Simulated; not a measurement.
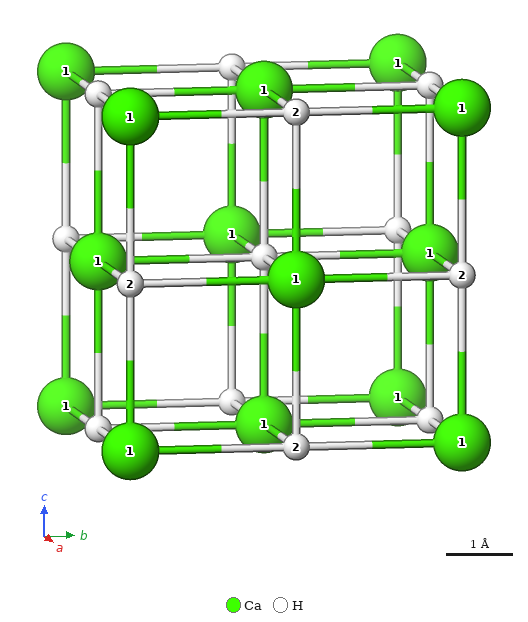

Fig. 1: The structure as given in the input (ball-and-stick view of the cell 4 times as large as that of the calculation, set on its symmetry axes, seen slightly off an axis; atoms are numbered from 1 in the order of the input). Near neighbours in the crystal (not all of them lie inside the picture): Ca has 6 H at 2.57 Å; H has 6 Ca at 2.57 Å.

## Run report: CaH, geometry relaxation

The run: geometry relaxation of CaH (2 atoms in the cell). Method and program: DFT r2SCAN, scalar-relativistic, plane waves, PAW, no spin polarisation.

The structure derives from an entry of the Crystallography Open Database. It belongs to a series of runs on one base structure; here: 1 H put on empty site 1 of 1 host cells, relaxed. Figures and captions count atoms from 1; the log counts them from 0 in places.

## Output
```
Engine: dft, x86_64-unknown-linux-gnu
Pseudopotentials: kind: paw
Pseudopotential: Ca, paw, valence charge 10, recommended cutoff 500 eV (meta_gga), Ca.paw
Pseudopotential: H, paw, valence charge 1, recommended cutoff 500 eV (meta_gga), H.paw
Functional definition: r2SCAN
  parameter k0 = 0.174
  parameter k1 = 0.065
  parameter a1 = 4.9479
  exchange = r2scan_x(k0 = k0, k1 = k1, a1 = a1)
  correlation = r2scan_c
Crystal: 2 atoms, lattice volume = 33.820 Å³
Basis set: ecut = 500 eV, 869 PW (Γ), exchange–correlation on 108×108×108 points (64 copies of the dense FFT grid, shifted against one another)
Bands: 10, of which v1, the nominal top of the filled ones, is band 6 counted from 1 (5 counted from 0)
Symmetry: 48 space group operations
Space group: Fm-3m (ITA 225), of the structure as read, at distance tolerance 3.2e-5 Å
k-points: 72 of 1728
Non-local potential: Ca, projectors of the file, l = 0: 3, l = 1: 2, l = 2: 2
Non-local potential: H, projectors of the file, l = 0: 2, l = 1: 1
PAW form: soft (Blöchl's): semilocal exchange-correlation on the pseudo side does not see the compensation charge
PAW frozen core: Ca, regenerated for the run's functional (the file was generated under x = pbe(κ = 0.804, μ = 0.2195149727645171), c = pbe(β = 0.06672455060314922))
PAW one-centre angular grid: Ca, 302 points (default); XC on 160 Gauss nodes
PAW one-centre angular grid: H, 302 points (default); XC on 160 Gauss nodes
Initial density: superposition of atomic densities (neutral atoms: chi_scale 0, normalization atom), corrected by the library's trained network
Initial wavefunctions: pseudopotential atomic-orbital guess
Functional: x = r2scan, c = r2scan; τ floored in thin density (d = 2e-4 eV/Å³)
SCF iter   1: F=—  HF=-1837.961268 eV  |F-HF|=—  |Δ(HF+E_count)|=         —  Δρ=7.10e-3  dr2=2.07e-2  dr2_τ=3.75e-3  ethr=1.77e-3  ⟨swp⟩=6.1  Hψ=5517  notcnv=0
preconditioner: auto → none  [insulator: Δε(μ)=0.099 eV  Ē_g=7.133 eV  σ=0.100 eV  W_gap=0.50  n_scr=8 (ndim 8)  ℏωp=11.1 eV  f_vac=0.000  D(μ)=0.86/eV (n_scr^D=8)  ε∞_Penn≈3.4]
SCF iter   2: F=—  HF=-1838.013493 eV  |F-HF|=—  |Δ(HF+E_count)|=   5.22e-2  Δρ=1.92e-3  dr2=9.92e-4  dr2_τ=1.78e-4  ethr=1.88e-4  ⟨swp⟩=2.9  Hψ=1950  notcnv=0  defer=20
SCF iter   3: F=—  HF=-1838.013914 eV  |F-HF|=—  |Δ(HF+E_count)|=   4.22e-4  Δρ=8.02e-4  dr2=8.80e-5  dr2_τ=1.96e-5  ethr=9.01e-6  ⟨swp⟩=2.0  Hψ=802  notcnv=0  defer=20
SCF iter   4: F=—  HF=-1838.014037 eV  |F-HF|=—  |Δ(HF+E_count)|=   1.22e-4  Δρ=1.61e-4  dr2=3.52e-6  dr2_τ=4.25e-7  ethr=8.00e-7  ⟨swp⟩=2.0  Hψ=804  notcnv=0  defer=20
iter 5 did not close the SCF: its close was put off for the readings that it lacked (scf_convergence_deferred on its scf_iter line)
SCF iter   5: F=-1838.014042 eV  HF=-1838.014042 eV  |F-HF|=1.41e-8  |Δ(HF+E_count)|=   5.51e-6  Δρ=6.53e-6  dr2=3.84e-9  dr2_τ=1.06e-9  ethr=3.20e-8  ⟨swp⟩=2.1  Hψ=811  notcnv=0  defer=20
SCF iter   6: F=-1838.014042 eV  HF=-1838.014042 eV  |F-HF|=3.16e-10  |Δ(HF+E_count)|=   1.70e-8  Δρ=1.07e-6  dr2=2.73e-10  dr2_τ=5.08e-11  ethr=3.49e-11  ⟨swp⟩=6.2  Hψ=3774  notcnv=0
SCF 1 converged in 6 iterations: F = -1838.014042 eV  dr2 = 2.73e-10
  greatest PAW one-centre occupation: 0.995 electrons in one spin orbital (limit 2), on the Ca atom at site 0 (counted from 0), in its partial waves of l = 0
relax step   1: F+E_penalty+E_count = -1838.01404228 eV  Δ(F+E_penalty+E_count) = +0.000e0 eV  max|allowed force component| = 6.492e-31 eV/Å  Δτ_max = 0.0000 Å  P = +0.014 GPa  Ω = 33.820 Å³  (6 SCF iters, dr2 threshold 1.00e-7 eV, accepted)
Initial density: handed on by an earlier stage of this run
Initial wavefunctions: pseudopotential atomic-orbital guess (no wavefunctions were taken with the density)
iter 1 solved again at ethr=2.02e-7 eV; its pass at ethr=3.10e-3 eV (dr2=2.22e-5 eV) is discarded
SCF iter   1: F=—  HF=-1838.014042 eV  |F-HF|=—  |Δ(HF+E_count)|=         —  Δρ=1.65e-6  dr2=5.17e-10  dr2_τ=1.90e-10  ethr=2.02e-7  ⟨swp⟩=2.9  Hψ=7435  notcnv=0
eigensolver tolerance schedule: the retry pair's looser diagonalisation over-reported the residual by 42980.30 of it (diagonalisation noise at an unbounded share of the residual, at the tolerance the schedule requests for it); recorded, not acted on — ethr = c·dr2/N_el stays at c = 1.0e-1
preconditioner: auto → none  [metal: Δε(μ)=0.078 eV  Ē_g=6.955 eV  σ=0.100 eV  W_gap=0.42  n_scr=8 (ndim 8)  ℏωp=11.1 eV  f_vac=0.000  D(μ)=0.92/eV (n_scr^D=8)]
SCF iter   2: F=—  HF=-1838.014042 eV  |F-HF|=—  |Δ(HF+E_count)|=   3.54e-7  Δρ=5.51e-7  dr2=5.25e-11  dr2_τ=9.94e-11  ethr=1.05e-12  ⟨swp⟩=5.7  Hψ=4802  notcnv=0
SCF iter   3: F=-1838.014042 eV  HF=-1838.014042 eV  |F-HF|=6.43e-11  |Δ(HF+E_count)|=  9.39e-11  Δρ=3.16e-7  dr2=1.61e-11  dr2_τ=2.31e-12  ethr=1.00e-12  ⟨swp⟩=3.6  Hψ=2710  notcnv=0
SCF 2 converged in 3 iterations: F = -1838.014042 eV  dr2 = 1.61e-11
relax step   2: F+E_penalty+E_count = -1838.01404228 eV  Δ(F+E_penalty+E_count) = -1.494e-10 eV  max|allowed force component| = 3.994e-30 eV/Å  Δτ_max = 0.0000 Å  P = +0.014 GPa  Ω = 33.820 Å³  stress off target by 1.41e-2 GPa  SCF on the basis re-selected at this cell (its energy is not comparable with the rows above)  (3 SCF iters)
```

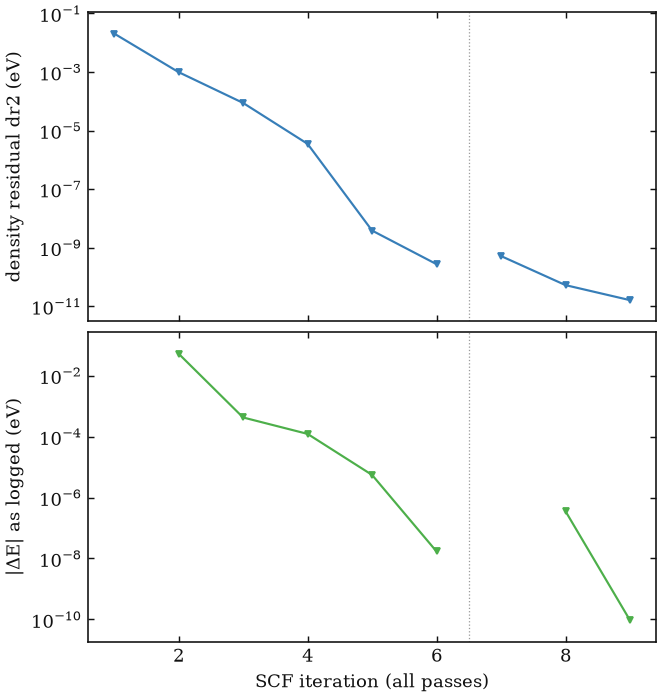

Fig. 2: Convergence of the self-consistent field: density residual dr2 and size of the energy change against the SCF iteration. The dotted lines part the SCF passes of the relaxation: geometry steps, rejected trials and re-solves on a re-selected basis. The passes take 6 and 3 iterations.

```
basis re-selected at this cell: Δ(F+E_penalty+E_count) = -1.494e-10 eV, ΔP = -0.000 GPa vs the last step (what re-selecting the basis moved, of the pressure what is left beyond the Pulay correction that the steps carried, after the strain that the cell walked since its last selection, with what the two solves' SCF thresholds leave and, on support functions, any second-order correction that the steps lacked; it is no measure of the basis error at this ecutwfc). This SCF's stress stands 1.41e-2 GPa from its target on what of the cell is left free (relax.cell.stress_tol is 1.20e-1 GPa) and its largest allowed force component is 3.99e-30 eV/Å (relax.f_tol is 2.50e-2 eV/Å): within both
SCF converged after 3 iterations
Free energy (F): -1838.014042 eV
Harris-Foulkes:  -1838.014042 eV  (|F-HF|=6.43e-11)
Internal energy: -1838.009455 eV  (E = F + TS)
E sigma→0 (E₀):  -1838.011749 eV
Entropy (-TS):   -0.004587 eV (-2.294 meV/atom)
Fermi energy:    7.642902 eV
--- Per-component energies (eV) ---
  E_band       = -156.715929
  E_kinetic    = 291.745499
  E_local      = -751.598249  (includes V_loc(G=0)·N_el)
  E_nonlocal   = 64.756092
  E_hartree    = 247.064644
  E_xc         = -145.442347
  E_vxc        = -206.031551  (∫ρ·V_xc dr)
  E_paw        = -864.279760  (= ΣΔE_a)
  E_vpaw       = -61.915273  (= ΣTr[D̂ρ^β])
  E_aug_tail   = -0.000397  (compensation charges beyond the density's cutoff)
  E_vtau       = 12.198646  (kinetic-family band-sum trace: ∫τ·v_τ [+ j·A + Jᵃ·Aᵃ] dr)
  E_ewald      = -680.034271
  E_core_change = -0.220665  (= ΣΔE_core)
  E_smearing   = -0.004587  (= −TS)
  E_closure    = 0.000000  (closes the sum)
  Σ components = -1838.014042   (vs F -1838.014042, Δ=0.00e0)
--- Forces (eV/Å), atoms counted from 1 ---
  atom   1  Ca     0.00000000    -0.00000000     0.00000000
  atom   2  H      0.00000000    -0.00000000     0.00000000
  max |Σ_I F_I| component: 1.04e-29 eV/Å
--- Stress (GPa, compression-positive) ---
        0.014144       0.000000       0.000000
        0.000000       0.014144       0.000000
        0.000000       0.000000       0.014144
  P = ⅓ Tr σ = 0.0141 GPa (0.141 kbar)
--- Band table (eV; the first three rows and the last of 72) ---
  k-point 0: bands = ["-35.8995", "-15.9035", "-15.9035", "-15.9035", "0.0074", "10.2269", "10.2269", "10.2269", "11.6808", "11.6808"]
  k-point 1: bands = ["-35.8969", "-15.9266", "-15.9062", "-15.9062", "0.1334", "10.0126", "10.2819", "10.2819", "11.5923", "11.5923"]
  k-point 2: bands = ["-35.8897", "-15.9889", "-15.9133", "-15.9133", "0.4975", "9.3606", "10.3654", "10.3654", "11.4664", "11.4664"]
  k-point 71: bands = ["-35.8474", "-16.1070", "-16.1070", "-16.0226", "2.5641", "7.9734", "7.9734", "10.3106", "12.8581", "13.6415"]
--- Relaxed structure (1 steps of the walk, 1 accepted, 1 SCFs on fresh bases) ---
  F+E_penalty+E_count = -1838.01404228 eV   max|allowed force component| = 3.994e-30 eV/Å   (the final SCF, on the basis selected at the relaxed cell)
  cell:  # Å, volume = 33.8203 Å³
    - [0.0, 2.566743644, 2.566743644]
    - [2.566743644, 0.0, 2.566743644]
    - [2.566743644, 2.566743644, 0.0]
  atoms:
    - { symbol: Ca, position: [0.0, 0.0, 0.0] }
    - { symbol: H, position: [0.5, 0.5, 0.5] }
```

## Trajectory as extended XYZ (Å, eV, eV/Å), 2 frames, from step=1 to step=2
```
2
Lattice="0.0000 2.5667 2.5667 2.5667 0.0000 2.5667 2.5667 2.5667 0.0000" Properties=species:S:1:pos:R:3:forces:R:3 step=1 energy=-1838.01404 pressure_GPa=0.01
Ca    0.0000    0.0000    0.0000    0.0000   0.0000   0.0000
H     2.5667    2.5667    2.5667    0.0000   0.0000   0.0000
2
Lattice="0.0000 2.5667 2.5667 2.5667 0.0000 2.5667 2.5667 2.5667 0.0000" Properties=species:S:1:pos:R:3:forces:R:3 step=2 energy=-1838.01404 pressure_GPa=0.01
Ca    0.0000    0.0000    0.0000    0.0000   0.0000   0.0000
H     2.5667    2.5667    2.5667    0.0000   0.0000   0.0000
```

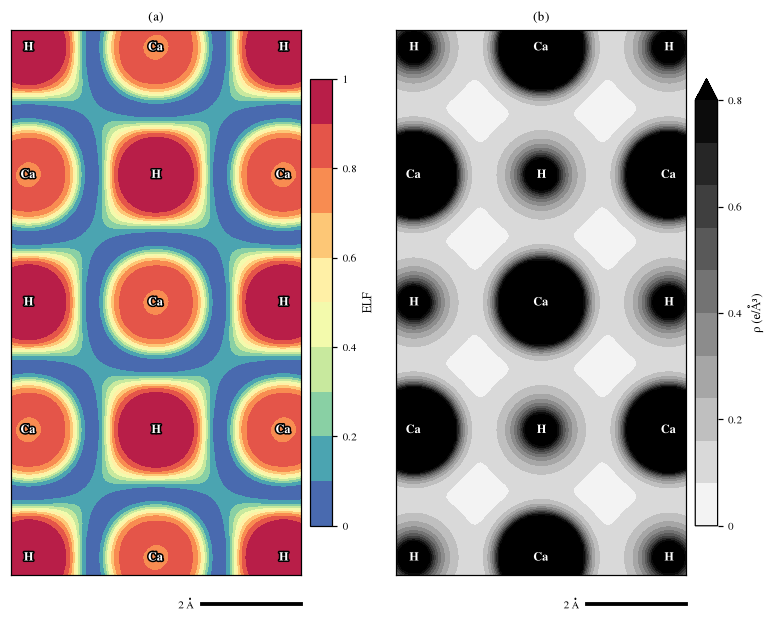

Fig. 3: (a) electron localisation function; (b) valence pseudo-density on the (001) plane of the conventional cell. The section cuts through Ca and H sites. Ca–H (2.57 Å): ρ is about 0.12 e/Å³ halfway; the ELF climbs to about 1 towards the hydrogen, as it does in any bond to H. Away from the nuclei the density in this plane falls to 0.06 e/Å³ at its lowest. The strong features right at Ca lie inside the PAW spheres (semicore, d or f shells) and say nothing about bonding. In a PAW calculation such maps are meaningful between the atoms, not at the nuclei.

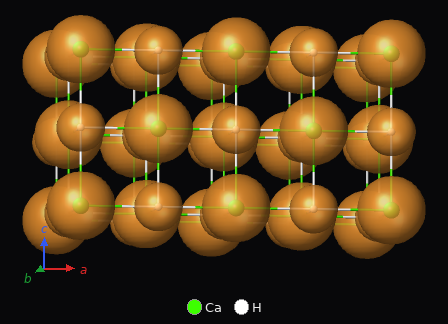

Fig. 4: Isosurface of the valence electron density at 0.2 e/Å³ (orange), seen at an oblique angle. Sticks mark near contacts. The outline is the cell set on symmetry axes. At this value the density breaks into separate islands; it holds about 80 % of the electrons treated as valence (semicore included). It is pinched off along the Ca–H (2.57 Å) contacts. On the grid the lowest density along these lines, outside the cores, is 0.11 e/Å³ (Ca–H, 2.57 Å).

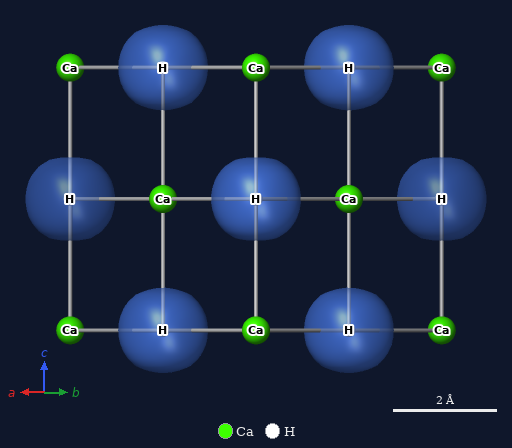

Fig. 5: Isosurface of the ELF at 0.8 (blue), seen along [110]. Only the valence region is drawn (cores and ρ < 0.01 e/Å³ removed). Sticks mark near contacts. The outline is the cell set on symmetry axes. Along the contacts the grid gives the following. Ca–H (2.57 Å): the ELF climbs to about 1 towards the hydrogen.

This output came from the following input.

## Input
```yaml
crystal:
  lattice:
    - [0.0, 2.566743644, 2.566743644]
    - [2.566743644, 0.0, 2.566743644]
    - [2.566743644, 2.566743644, 0.0]
  atoms:
    - { symbol: Ca, position: [0.0, 0.0, 0.0] }
    - { symbol: H, position: [0.5, 0.5, 0.5] }
basis:
  ecutwfc: 500
kpoints:
  mp_grid: { grid: [12, 12, 12] }
hamiltonian:
  xc: r2scan
scf:
  occupations: { method: gaussian, width: 0.1 }
output:
  forces: true
  stress: true
  eigenvalues: true
  write_density: true
  write_potential: true
  elf: true
  volumetric_format: npy
relax:
  adjacent_minimum: "off"
  f_tol: 0.025
  max_steps: 70
  cell: { stress_tol: 0.12 }
```

Run as:
```bash
dft run input.yaml --threads 2 --pin off --max-ram 5120MiB --backend cpu --events-out ev --progress --plain --runs-dir out
```

## Summary

| quantity | value |
| --- | --- |
| outcome | converged |
| space group (tolerance 0.01 Å) | Fm-3m (225) |
| electrons treated | 11 |
| free energy | −1838.0140 eV |
| Fermi energy | 7.643 eV |
| gap on the k-point mesh | none (metallic) |
| pressure | 0.01 GPa |
| final volume | 33.82 Å³ |
| largest force (length of the vector) at the end | under 0.001 eV/Å |
| final cell | a = 3.630 Å, b = 3.630 Å, c = 3.630 Å, α = 60.00°, β = 60.00°, γ = 60.00° |
| hardware | 2 threads of Intel Xeon @ 2.60GHz (Ice Lake), 24 GiB of memory available, shared host |
| wall time | 3.5 s (CPU time 6.5 s) |
| peak memory | 0.46 GiB |
